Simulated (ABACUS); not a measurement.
**A series of single points on MoTe2**

System: MoTe2 (P6₃/mmc, 6 atoms in the cell).
Method: Kohn-Sham DFT of a periodic cell, PBEsol, PseudoDojo NC SR 0.4.1 PBEsol standard, no spin polarisation (ABACUS 3.10.1).

The 7 runs differ only in the geometry, by an even scaling of the cell at fixed fractional positions. The structure derives from an entry of the Crystallography Open Database.

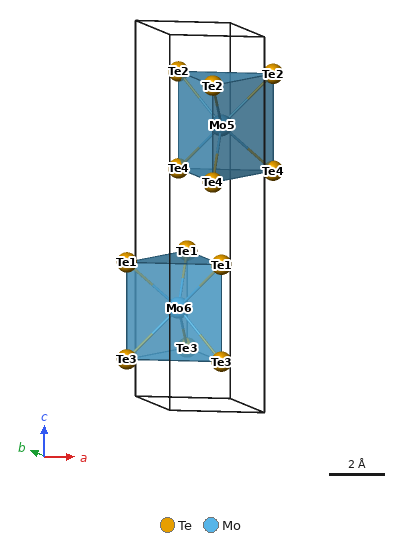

Figure 1. The structure of run 4 (polyhedral view of the cell of the calculation, seen slightly off an axis; polyhedra are completed across the faces of the cell; atoms are numbered from 1 in the order of the input). An atom can appear more than once, as a periodic image.

## Input file of run 4
```
INPUT_PARAMETERS
suffix              Te2Mo
calculation         scf
basis_type          pw
pseudo_dir          ./
symmetry            1
dft_functional      pbesol
ecutwfc             83
pseudo_rcut         7
nspin               1
nbands              56
ks_solver           dav
smearing_method     fd
smearing_sigma      0.00367493
scf_thr             1e-08
scf_nmax            100
mixing_type         broyden
mixing_beta         0.7
cal_force           1
cal_stress          1
kpar                4
```

## File STRU of run 4
```
ATOMIC_SPECIES
Te 127.6000 Te.upf
Mo 95.9500 Mo.upf

LATTICE_CONSTANT
1.8897261246

LATTICE_VECTORS
3.5182000000 0.0000000000 0.0000000000
-1.7591000000 3.0468505756 0.0000000000
0.0000000000 0.0000000000 13.9736000000

ATOMIC_POSITIONS
Direct

Te
0.0
4
0.6666666667 0.3333333333 0.3790000000 1 1 1
0.3333333333 0.6666666667 0.8790000000 1 1 1
0.6666666667 0.3333333333 0.1210000000 1 1 1
0.3333333333 0.6666666667 0.6210000000 1 1 1

Mo
0.0
2
0.6666666667 0.3333333333 0.7500000000 1 1 1
0.3333333333 0.6666666667 0.2500000000 1 1 1
```

## File KPT of run 4
```
K_POINTS
0
Gamma
9 9 2 0 0 0
```

Command:
```bash
OMP_NUM_THREADS=1 mpirun -np 4 abacus > log
```

Run 5 differs from it as follows:
```diff
-3.5182000000 0.0000000000 0.0000000000
--1.7591000000 3.0468505756 0.0000000000
-0.0000000000 0.0000000000 13.9736000000
+3.5415000168 0.0000000000 0.0000000000
+-1.7707500084 3.0670289820 0.0000000000
+0.0000000000 0.0000000000 14.0661430943
```

## Results, with one run withheld

```tsv
run	volume per atom (Å³)	free energy per atom, from the lowest run given (meV)	pressure (GPa)	gap on the mesh (eV)
1	23.467	26.09	6.59	0.70
2	23.966	9.75	3.90	0.72
3	24.466	1.33	1.50	0.73
4	24.965	0.00	−0.65	0.74
5	25.464	?	?	?
6	25.963	15.66	−4.28	0.76
7	26.463	31.38	−5.81	0.77
```

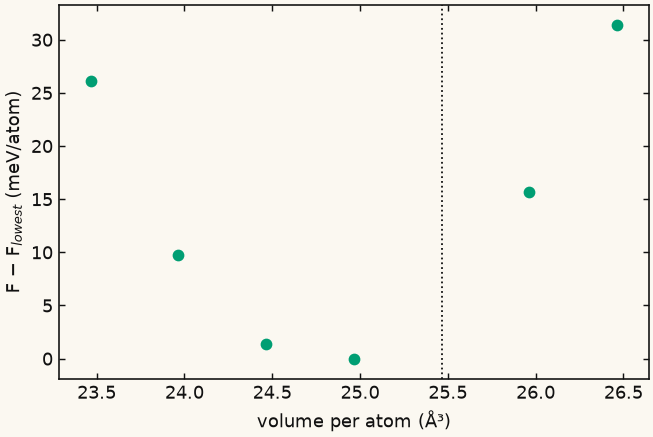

Figure 2. Free energy per atom of the runs given; the dotted line marks run 5.

Estimate the energy of run 5 from the others.

A cubic polynomial in V^(−2/3) (the Birch–Murnaghan form), fitted to the 6 runs given, misses them by at most 0.01 meV per atom. With x = V^(−2/3) − 0.11745 Å⁻², it reads F = −0.28111 − 258.51 x + 1.3146e+06 x² + 3.4685e+06 x³ (meV per atom). At run 5 it gives 5.01 meV per atom, and the run itself gives 5.00. The slope of the fit gives a pressure −dF/dV of −2.55 GPa there, and the run prints −2.57 GPa. The fit has its minimum at 24.813 Å³ per atom, where V d²F/dV² gives 104 GPa. Cell shape and fractional positions are held, so this is the stiffness under even scaling; the relaxed bulk modulus wasn't computed and can be far lower in a crystal of layers, chains or molecules like this one. The gap on the mesh goes, without turning, from 0.70 eV in run 1 to 0.77 eV in run 7; run 5 has 0.76 eV. These are gaps of this functional on this mesh, which can miss the band edges; they aren't the measured gap.

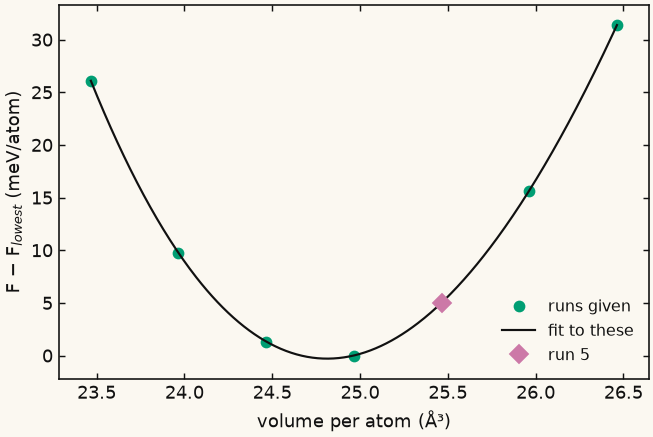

Figure 3. The fit and the withheld run.

## Some lines of the output (run 5)
```
[...]
 E_Fermi        0.9675050319         13.1635812781
 E_Fermi        0.8657358664         11.7789407466
 E_Fermi        0.9519475031         12.9519102391
 E_Fermi        0.9314802936         12.6734395671
 E_Fermi        0.9293154390         12.6439852103
 E_Fermi        0.9300127943         12.6534732151
 E_Fermi        0.9299794398         12.6530194042
 E_Fermi        0.9299750042         12.6529590553
 E_KS(sigma->0) -1118.6558790066     -15220.0940556888
 E_Fermi        0.9299689768         12.6528770477
 final etot is -15220.094072 eV
 EFERMI = 12.652877048 eV
 TOTAL-PRESSURE: -25.665003 KBAR
 !FINAL_ETOT_IS -15220.0940718527817808 eV
```

Time and hardware: 7 timed runs behind this (PBEsol equation of state; inputs of 6 atoms) needed 2.1 to 2.5 min of wall time each (median 2.4 min), on 4 MPI ranks of AMD EPYC 9R45 (Zen 5). The hosts were shared, so the times are rough.
